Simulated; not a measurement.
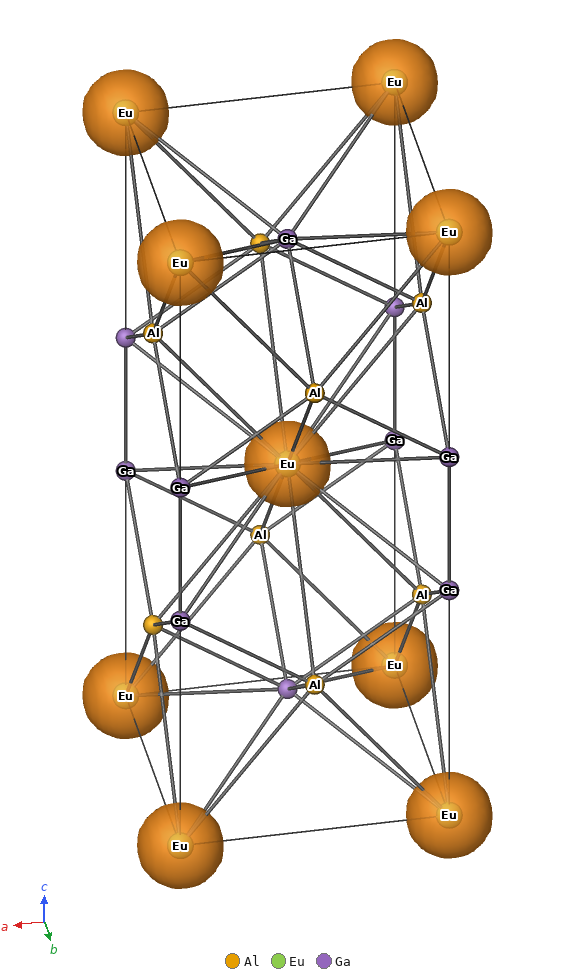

*EuAl$_{2}$Ga$_{2}$. Isosurfaces of the magnetisation density (up minus down) at +1 (orange) and −1 e/Å³ (purple), seen at an oblique angle. Sticks mark near contacts.*

Space group I4/mmm; a cell that goes back to a database of computed crystals (as listed there, or changed since), not necessarily the ambient phase; started from the EuAl2Ga2 prototype, which need not be the ambient phase; changed on purpose from its base cell (volume × 1.040); computed pressure about −2 GPa in this cell; no Hubbard U on the f states and no spin–orbit coupling; spin-polarised.

Level of theory: DFT PBE, scalar-relativistic, plane waves, PAW.

```
Al Eu Ga
1.0
     4.35492    0.00000    0.00000
     0.00000    4.35492    0.00000
     0.00000    0.00000   11.14686
Al Eu Ga
4 2 4
Cartesian
  0.0000 2.1775 2.7867
  2.1775 0.0000 8.3601
  2.1775 0.0000 2.7867
  0.0000 2.1775 8.3601
  0.0000 0.0000 0.0000
  2.1775 2.1775 5.5734
  0.0000 0.0000 6.8457
  2.1775 2.1775 1.2723
  0.0000 0.0000 4.3011
  2.1775 2.1775 9.8746
```

Q: Which atoms carry the moments, and with what signs?

A: The largest spin moments sit on Eu: +6.8 μB (×2) in one cell of 10 atoms: parallel main moments, as the calculation's own cell holds one site of this kind. The cell of the calculation (5 atoms) carries 7.0 μB of net spin moment. Only one sign reaches the isovalue.

Cost: the PBE fixed-volume relaxation behind this (5 atoms in its input) took 35 s (wall time) on 4 threads of Intel Xeon 6975P-C (Granite Rapids), with a peak memory of 0.95 GiB. The command was `dft run input.yaml --threads 4 --pin off --max-ram 7168MiB --backend cpu --events-out ev --progress --plain --runs-dir out`. The host was shared, and the program was a development build.
